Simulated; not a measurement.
## Band-structure calculation of MoS2 (part 2 of 2)

The same run, continued: MoS2 (P-6m2, 3 atoms in the cell); DFT, HSE06, plane waves, PAW, no spin polarisation; cutoff 420 eV, 6×6×4 k-mesh, fixed occupations. The structure derives from a Materials Project entry. The geometry comes from this level: r2scan-rvv10.

Geometry of the input (Å; fractional positions):
```
3.1710  0.0000  0.0000
-1.5855  2.7461  0.0000
0.0000  0.0000  6.8100
Mo 0.0000  0.0000  0.0000
S  0.3333  0.6667  0.2285
S  0.3333  0.6667  0.7715
```

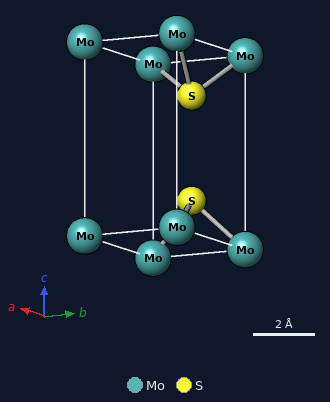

Figure 1. The input geometry (ball-and-stick view of the cell of the calculation, seen at an oblique angle).

### Output, continued
```
  k-point 1: bands = ["-56.5734", "-29.3147", "-29.0513", "-29.0513", "-7.4750", "-5.9909", "1.8260", "5.2288", "5.2288", "6.1121", "6.5763", "6.5763", "8.3951", "11.8194", "11.8194", "12.0835", "12.0835"]
  k-point 2: bands = ["-56.5734", "-29.3147", "-29.0513", "-29.0513", "-7.4325", "-6.0648", "2.0824", "5.2323", "5.2323", "5.5528", "6.5695", "6.5695", "8.6880", "11.7985", "11.7985", "12.1148", "12.1148"]
  k-point 20: bands = ["-56.5199", "-29.3954", "-29.3591", "-29.2081", "-5.0388", "-5.0259", "2.1178", "3.0397", "3.7089", "4.3786", "4.8978", "5.4032", "8.3081", "10.4564", "11.9172", "12.9147", "14.0722"]
```

### File bands.tsv
```
# k_distance	band_0	band_1	band_2	band_3	band_4	band_5	band_6	band_7	band_8	band_9	band_10	band_11	band_12	band_13	band_14	band_15	band_16
# fermi_ev = 8.688027
# lock_threshold_ev = 1e-6
# [0, 0, 0] at k_distance = 0.000000
# [0.5, 0, 0] at k_distance = 1.144006
# [0.3333333333, 0.3333333333, 0] at k_distance = 1.804499
# [0, 0, 0.5] at k_distance = 3.203718
# [0.5, 0, 0.5] at k_distance = 4.347725
# [0.3333333333, 0.3333333333, 0.5] at k_distance = 5.008217
# levels_relative_to = fermi_ev
# free_energy_ev = -6765.804493
# largest_residual_norms_ev = 3.015e-5 1.366e-4 1.128e-4 1.134e-4 2.775e-4 5.512e-4 6.123e-4 7.532e-4 7.546e-4 9.752e-4 1.122e-3 1.123e-3 9.442e-4 1.899e-3 1.908e-3 1.713e-3 1.208e-3
0.000000	-65.261406	-38.002733	-37.739291	-37.739291	-16.202135	-14.607847	-7.082103	-3.462657	-3.462657	-2.105061	-2.105061	-1.823262	-0.817172	3.158111	3.158111	3.358547	3.358547
1.144006	-65.213889	-38.208260	-37.907779	-37.848019	-14.087695	-13.826181	-7.031238	-5.766310	-5.278351	-4.019619	-2.293948	-1.615362	-1.358537	2.525013	3.014387	4.662127	4.978366
1.804499	-65.207973	-38.083355	-38.047117	-37.896231	-13.782499	-13.651076	-6.524329	-5.728318	-5.055090	-4.760372	-3.644531	-2.648837	-0.436565	1.762243	3.720814	3.783331	5.771205
3.203718	-65.261408	-38.002689	-37.739310	-37.739310	-16.120542	-14.752811	-6.605655	-3.455754	-3.455754	-3.135265	-2.118482	-2.118482	0.000000	3.110436	3.110436	3.426763	3.426763
4.347725	-65.213892	-38.208326	-37.907724	-37.848038	-14.016518	-13.907665	-6.936070	-5.921696	-4.943450	-4.039421	-2.987677	-1.565064	-1.034511	2.539639	3.165637	4.081322	4.826500
5.008217	-65.207974	-38.083390	-38.047125	-37.896168	-13.726802	-13.713959	-6.570216	-5.648361	-4.979105	-4.309472	-3.790183	-3.284848	-0.379958	1.768371	3.229155	4.226651	5.384133
```

### File rho_z.tsv
```
# z_ang	rho[e/angstrom^3]
# format = dft-planar-average/11
# lattice	3.170960109	0.000000000	0.000000000
# lattice	-1.585480055	2.746132009	0.000000000
# lattice	0.000000000	0.000000000	6.810035676
# sites	3
# site	42	0.000000000	-0.000000000	0.000000000
# site	16	0.000000000	1.830754673	1.556279811
# site	16	0.000000000	1.830754673	5.253755865
0.000000	1.310418e0
0.141876	1.265555e0
0.283751	1.133645e0
0.425627	9.379839e-1
0.567503	7.357617e-1
0.709379	5.879872e-1
0.851254	5.189639e-1
0.993130	5.061833e-1
1.135006	5.060045e-1
1.276882	4.925049e-1
1.418757	4.659247e-1
1.560633	4.395300e-1
1.702509	4.219705e-1
1.844385	4.053548e-1
1.986260	3.732559e-1
2.128136	3.176569e-1
2.270012	2.469595e-1
2.411888	1.773040e-1
2.553763	1.204624e-1
2.695639	7.941862e-2
2.837515	5.175428e-2
2.979391	3.404028e-2
3.121266	2.337404e-2
3.263142	1.778027e-2
3.405018	1.602915e-2
3.546894	1.778027e-2
3.688769	2.337404e-2
3.830645	3.404028e-2
3.972521	5.175428e-2
4.114397	7.941862e-2
4.256272	1.204624e-1
4.398148	1.773040e-1
4.540024	2.469595e-1
4.681900	3.176569e-1
4.823775	3.732559e-1
4.965651	4.053548e-1
5.107527	4.219705e-1
5.249403	4.395300e-1
5.391278	4.659247e-1
5.533154	4.925049e-1
5.675030	5.060045e-1
5.816905	5.061833e-1
5.958781	5.189639e-1
6.100657	5.879872e-1
6.242533	7.357617e-1
6.384408	9.379839e-1
6.526284	1.133645e0
6.668160	1.265555e0
```

### File v_z.tsv
```
# z_ang	v_es[eV]	v_tot[eV]
# format = dft-planar-average/11
# xc	hse06
# density_cutoff_ev	1680
# datasets	Mo=:simpson_from_first_knot:soft:fock:shift=0	S=:simpson_from_first_knot:soft:fock:shift=0
# lattice	3.170960109	0.000000000	0.000000000
# lattice	-1.585480055	2.746132009	0.000000000
# lattice	0.000000000	0.000000000	6.810035676
# sites	3
# site	42	0.000000000	-0.000000000	0.000000000
# site	16	0.000000000	1.830754673	1.556279811
# site	16	0.000000000	1.830754673	5.253755865
0.000000	-1.000095e1	-2.150072e1
0.141876	-9.345162e0	-2.074591e1
0.283751	-7.483555e0	-1.869520e1
0.425627	-4.742142e0	-1.563274e1
0.567503	-1.651516e0	-1.222200e1
0.709379	9.857012e-1	-9.287187e0
0.851254	2.306303e0	-7.806451e0
0.993130	2.206673e0	-7.845159e0
1.135006	1.488004e0	-8.641919e0
1.276882	9.708333e-1	-9.321996e0
1.418757	8.387351e-1	-9.534896e0
1.560633	1.000150e0	-9.285128e0
1.702509	1.471621e0	-8.474311e0
1.844385	2.406752e0	-7.048324e0
1.986260	4.059139e0	-4.763986e0
2.128136	6.459362e0	-1.780143e0
2.270012	9.065837e0	1.538888e0
2.411888	1.113255e1	4.306054e0
2.553763	1.242697e1	6.402855e0
2.695639	1.321933e1	7.852522e0
2.837515	1.372039e1	9.053572e0
2.979391	1.402819e1	9.844741e0
3.121266	1.421093e1	1.065854e1
3.263142	1.430620e1	1.111996e1
3.405018	1.433625e1	1.080806e1
3.546894	1.430620e1	1.111996e1
3.688769	1.421093e1	1.065854e1
3.830645	1.402819e1	9.844741e0
3.972521	1.372039e1	9.053572e0
4.114397	1.321933e1	7.852522e0
4.256272	1.242697e1	6.402855e0
4.398148	1.113255e1	4.306054e0
4.540024	9.065837e0	1.538888e0
4.681900	6.459362e0	-1.780143e0
4.823775	4.059139e0	-4.763986e0
4.965651	2.406752e0	-7.048324e0
5.107527	1.471621e0	-8.474311e0
5.249403	1.000150e0	-9.285128e0
5.391278	8.387351e-1	-9.534896e0
5.533154	9.708333e-1	-9.321996e0
5.675030	1.488004e0	-8.641919e0
5.816905	2.206673e0	-7.845159e0
5.958781	2.306303e0	-7.806451e0
6.100657	9.857012e-1	-9.287187e0
6.242533	-1.651516e0	-1.222200e1
6.384408	-4.742142e0	-1.563274e1
6.526284	-7.483555e0	-1.869520e1
6.668160	-9.345162e0	-2.074591e1
```

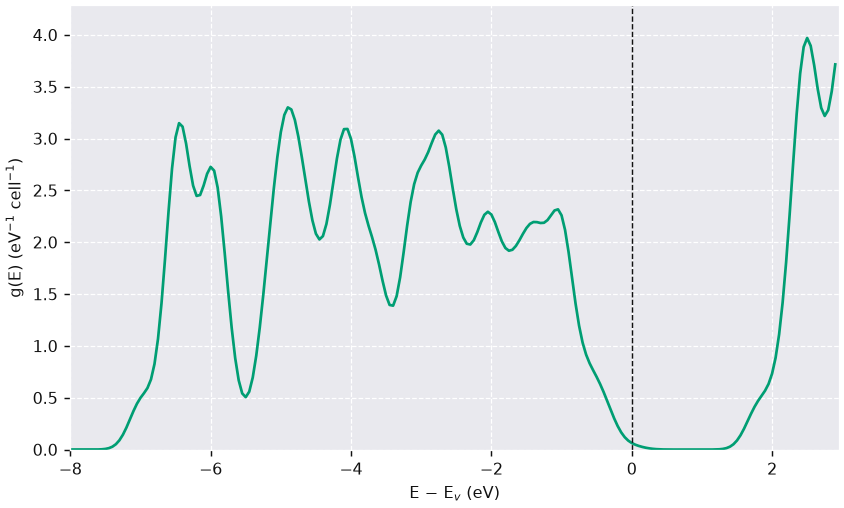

Figure 2. Density of states (the curve is built from the levels of the k mesh with Gaussians 0.4 eV wide, which also blur the band edges), with energies from the valence-band top. There is a gap of 1.76 eV on the k-point mesh. Small ripples come from the finite k-point mesh.

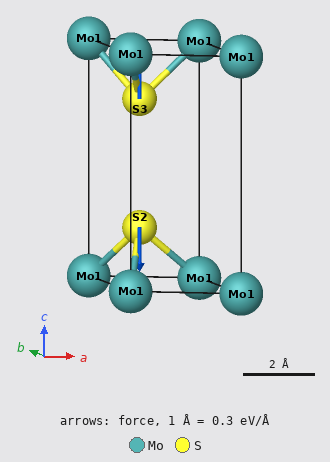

Figure 3. Forces on the atoms as blue arrows (ball-and-stick view of the cell of the calculation, seen slightly off an axis; atoms are numbered from 1 in the order of the input). The largest act on S2, S3 (0.38 eV/Å). The geometry is not a stationary point of this energy.

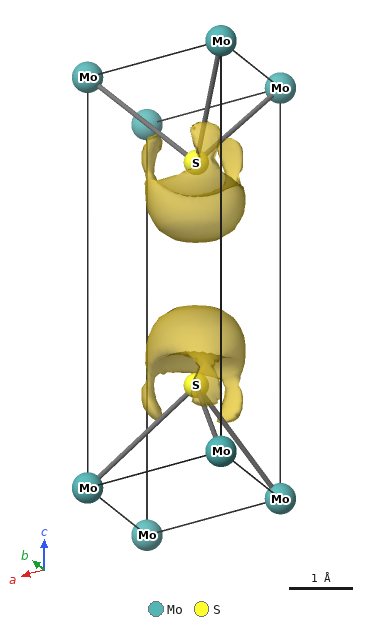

Figure 4. Isosurface of the ELF at 0.85 (yellow), seen at an oblique angle. Core shells and regions of very low density are left out. Sticks mark near contacts. The outline is the cell set on symmetry axes. Profiles from the grid: Mo–S (2.40 Å): the ELF is about 0.50 at the midpoint. The plotted fields are those of the smooth pseudo-waves, so they aren't physical inside the PAW spheres.

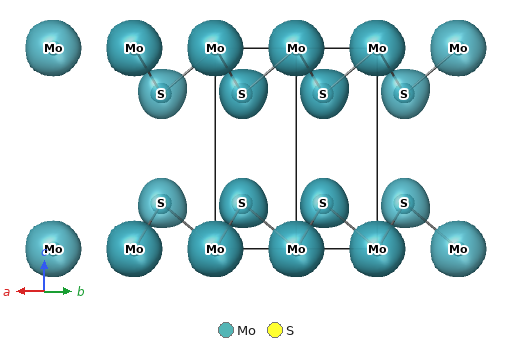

Figure 5. Isosurface of the valence pseudo-density at 0.8 e/Å³ (cyan), seen along [110]. Sticks mark near contacts. The outline is the cell set on symmetry axes. At this value the density breaks into separate islands; it holds about 55 % of the electrons treated as valence (semicore included). It is pinched off along the Mo–S (2.40 Å) contacts. On the grid the lowest density along these lines, outside the cores, is 0.62 e/Å³ (Mo–S, 2.40 Å).

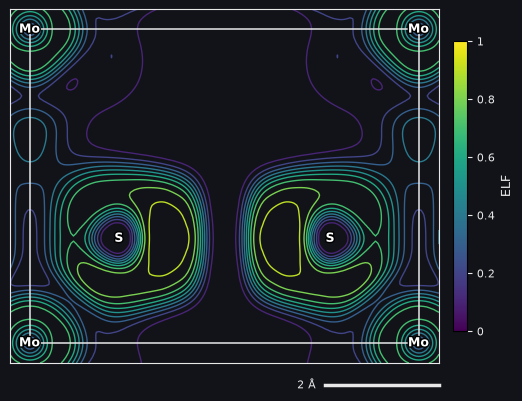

Figure 6. Electron localisation function on the (110) plane of the conventional cell. Atoms in the plane: Mo and S. Mo–S (2.40 Å): the ELF is about 0.50 at the midpoint. The strong features right at Mo lie inside the PAW spheres (semicore, d or f shells) and say nothing about bonding.

Timing: a run of the HSE06 single point behind this (3 atoms in its input) needed 61 s (wall time) on 2 threads of Arm Neoverse V1, with a peak memory of 1.3 GiB. Command: `dft run input.yaml --threads 2 --pin off --max-ram 2211MiB --backend cpu --events-out ev --progress --plain --runs-dir out`. The host was shared with other jobs. The program was a development build.
